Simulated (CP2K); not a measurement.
**A series of single points on Ta₂C**

System: Ta₂C (3 atoms in the cell).
Method: Kohn-Sham DFT of a periodic cell, PBE, GTH-PBE with UZH-TZVP basis, no spin polarisation (CP2K 2026.2).

The 6 runs differ only in the geometry, by an even scaling of the cell at fixed fractional positions. The structure derives from an entry of the Crystallography Open Database.

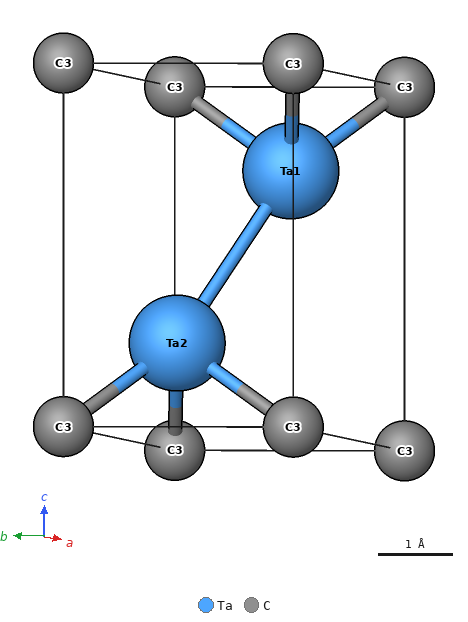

Figure 1. The structure of run 4 (ball-and-stick view of the cell of the calculation, seen at an oblique angle; atoms are numbered from 1 in the order of the input).

**Input of run 4**
```
&GLOBAL
  PROJECT ta2c_eos
  RUN_TYPE ENERGY_FORCE
  PRINT_LEVEL LOW
&END GLOBAL
&FORCE_EVAL
  METHOD QS
  STRESS_TENSOR ANALYTICAL
  &DFT
    BASIS_SET_FILE_NAME BASIS_MOLOPT_UZH
    POTENTIAL_FILE_NAME POTENTIAL_UZH
    WFN_RESTART_FILE_NAME previous-RESTART.kp
    &MGRID
      CUTOFF 450
      REL_CUTOFF 60
      NGRIDS 5
    &END MGRID
    &QS
      METHOD GPW
      EPS_DEFAULT 1.0E-10
    &END QS
    &KPOINTS
      SCHEME MONKHORST-PACK 10 10 6
      GAMMA_CENTERED T
      SYMMETRY T
      SYMMETRY_BACKEND SPGLIB
    &END KPOINTS
    &SCF
      SCF_GUESS RESTART
      EPS_SCF 1.0E-6
      MAX_SCF 100
      ADDED_MOS 18
      CHOLESKY OFF
      EPS_EIGVAL 1.0E-7
      &DIAGONALIZATION ON
        ALGORITHM STANDARD
      &END DIAGONALIZATION
      &MIXING ON
        METHOD BROYDEN_MIXING
        ALPHA 0.4
        BETA 1.5
        NBUFFER 8
      &END MIXING
      &SMEAR ON
        METHOD FERMI_DIRAC
        ELECTRONIC_TEMPERATURE [K] 580.226
      &END SMEAR
    &END SCF
    &XC
      &XC_FUNCTIONAL
        &GGA_X_PBE
        &END GGA_X_PBE
        &GGA_C_PBE
        &END GGA_C_PBE
      &END XC_FUNCTIONAL
    &END XC
    &PRINT
      &KPOINTS ON
      &END KPOINTS
      &MULLIKEN ON
      &END MULLIKEN
      &MO ON
        ENERGIES T
        OCCUPATION_NUMBERS T
        &EACH
          QS_SCF 0
        &END EACH
        ADD_LAST NUMERIC
      &END MO
    &END PRINT
  &END DFT
  &SUBSYS
    &CELL
      A 3.1264694736 0.0000000000 0.0000000000
      B -1.5632347368 2.7076019883 0.0000000000
      C 0.0000000000 0.0000000000 4.9791585706
      PERIODIC XYZ
    &END CELL
    &COORD
      SCALED
      Ta  0.6666666667 0.3333333333 0.7479900000
      Ta  0.3333333333 0.6666666667 0.2520100000
      C   0.0000000000 0.0000000000 0.0000000000
    &END COORD
    &KIND Ta
      BASIS_SET TZVP-MOLOPT-PBE-GTH-q13
      POTENTIAL GTH-PBE-q13
    &END KIND
    &KIND C
      BASIS_SET TZVP-MOLOPT-PBE-GTH-q4
      POTENTIAL GTH-PBE-q4
    &END KIND
    &PRINT
      &ATOMIC_COORDINATES ON
      &END ATOMIC_COORDINATES
      &CELL ON
      &END CELL
    &END PRINT
  &END SUBSYS
  &PRINT
    &FORCES ON
    &END FORCES
    &STRESS_TENSOR ON
    &END STRESS_TENSOR
  &END PRINT
&END FORCE_EVAL
```

Command:
```bash
OMP_NUM_THREADS=1 cp2k.psmp -i ta2c_eos.inp -o ta2c_eos.out
```

Run 5 differs from it as follows:
```diff
-      A 3.1264694736 0.0000000000 0.0000000000
-      B -1.5632347368 2.7076019883 0.0000000000
-      C 0.0000000000 0.0000000000 4.9791585706
+      A 3.1467717923 0.0000000000 0.0000000000
+      B -1.5733858962 2.7251843121 0.0000000000
+      C 0.0000000000 0.0000000000 5.0114916751
```

**Results, with one run withheld**

| run | volume per atom (Å³) | free energy per atom, from the lowest run given (meV) | pressure (GPa) |
| --- | --- | --- | --- |
| 1 | 12.948 | 57.96 | 21.96 |
| 2 | 13.223 | 26.61 | 14.63 |
| 3 | 13.499 | 7.26 | 8.00 |
| 4 | 14.050 | 0.00 | −3.39 |
| 5 | 14.325 | ? | ? |
| 6 | 14.601 | 28.16 | −12.67 |

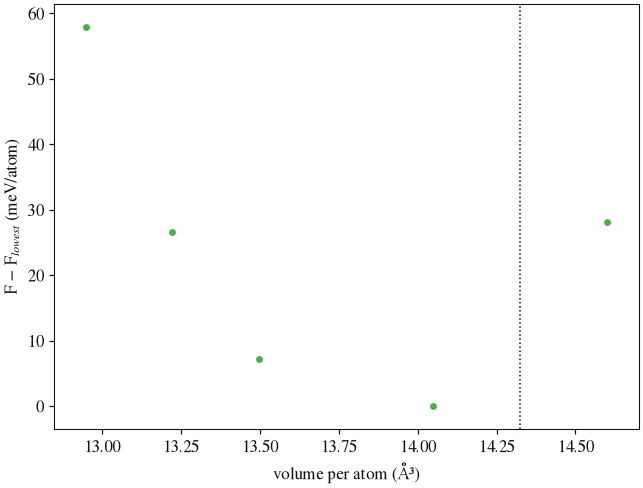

Figure 2. Free energy per atom of the runs given; the dotted line marks run 5.

Fit the runs given and predict run 5.

A cubic polynomial in V^(−2/3) (the Birch–Murnaghan form), fitted to the 5 runs given, misses them by at most 0.02 meV per atom. With x = V^(−2/3) − 0.17514 Å⁻², it reads F = 1.5014 + 3483.6 x + 8.9786e+05 x² + 4.5442e+05 x³ (meV per atom). At run 5 it gives 10.08 meV per atom, and the run itself gives 10.09. The slope of the fit gives a pressure −dF/dV of −8.26 GPa there, and the run prints −8.27 GPa. The fit has its minimum at 13.874 Å³ per atom, where V d²F/dV² gives 276 GPa. Cell shape and fractional positions are held, so this is the stiffness under even scaling; the relaxed bulk modulus wasn't computed.

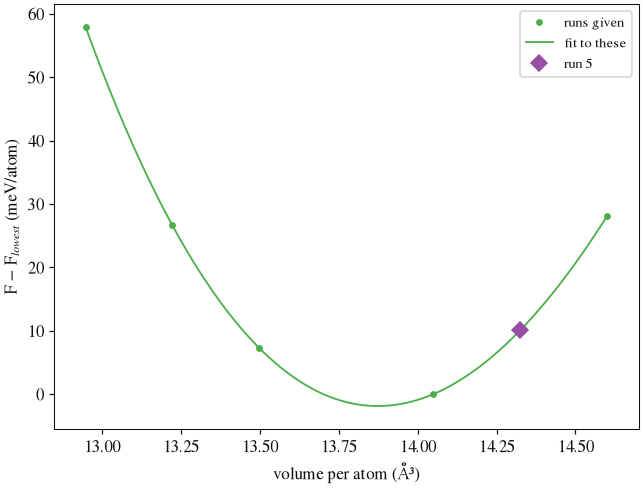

Figure 3. The fit and the withheld run.

**Some lines of the output (run 5)**
```
[...]
 CELL| Volume [angstrom^3]:                                            42.976213
 CELL_REF| Volume [angstrom^3]:                                        42.976213
                        Smear method:                                FERMI_DIRAC
  Step     Update method      Time    Convergence         Total energy    Change
  Fermi energy:                                                 0.47129226046640
  Total energy:                                              -122.12092727128925
  Total energy (extrapolated to T->0):                       -122.12078056530723
 MO| E(Fermi):            0.471292 a.u.         12.824515 eV
```

Notes: Spin–orbit coupling is left out, which matters for Ta.

Time and hardware: 6 timed runs behind this (PBE single point; inputs of 3 atoms) took 1.7 to 2 min of wall time each (median 1.9 min), on one thread of Arm Neoverse V1. The hosts were shared with other jobs.
